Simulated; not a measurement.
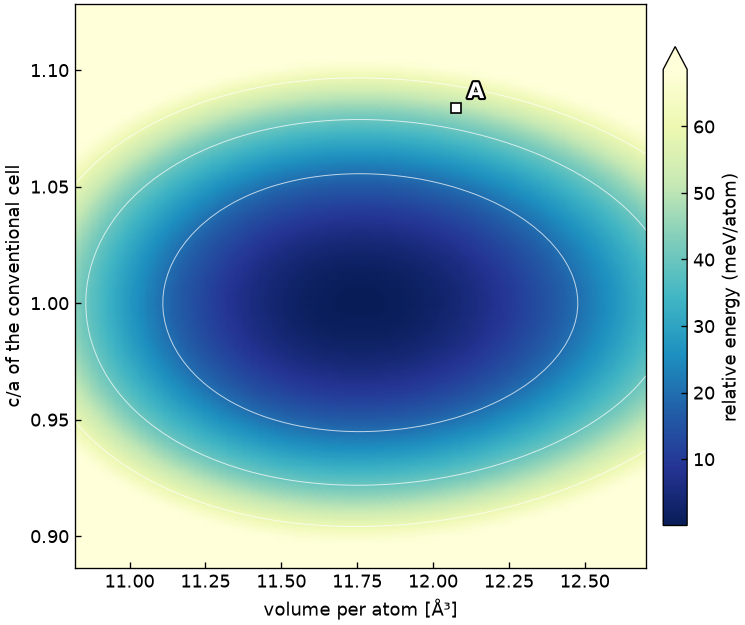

BP (F-43m, No. 216; 2 atoms in the cell). The energy is mapped over volume and the cell's shape. The first coordinate is: volume per atom; the second: c/a of the conventional cell. Nothing is relaxed (symmetry fixes all fractional coordinates). The scan uses a 7 × 7 grid. Points are written as (first, second). All energies are given in meV/atom relative to the lowest grid point. The band gap closes in part of the range. These are results of DFT PBE, scalar-relativistic, plane waves, PAW, not measurements. Settings: cutoff 520 eV, k-mesh 12×12×12, gaussian smearing 0.05 eV, no spin polarisation.

Drawn: a smooth colour map with a few white contour lines, one colour for all values above the top of the scale, the point A. Between grid points the surface is interpolated.

Which way does the force act at A, and how strong is it?

A, at (12.075 Å³, 1.084), is not a stationary point. The computed force is 26 meV/atom for each Å³ towards smaller values of volume per atom and 1100 meV/atom for each unit towards smaller values of c/a of the conventional cell.

Cost: the run behind this (2 atoms in its input) took 3.5 min (wall time) on one thread of AMD EPYC 7R43 (Zen 3). The command was `dft run input.yaml --threads 1 --pin off --max-ram 2048MiB --backend cpu --events-out ev --progress --plain --runs-dir out`. The host was shared with other jobs. The program was a development build.
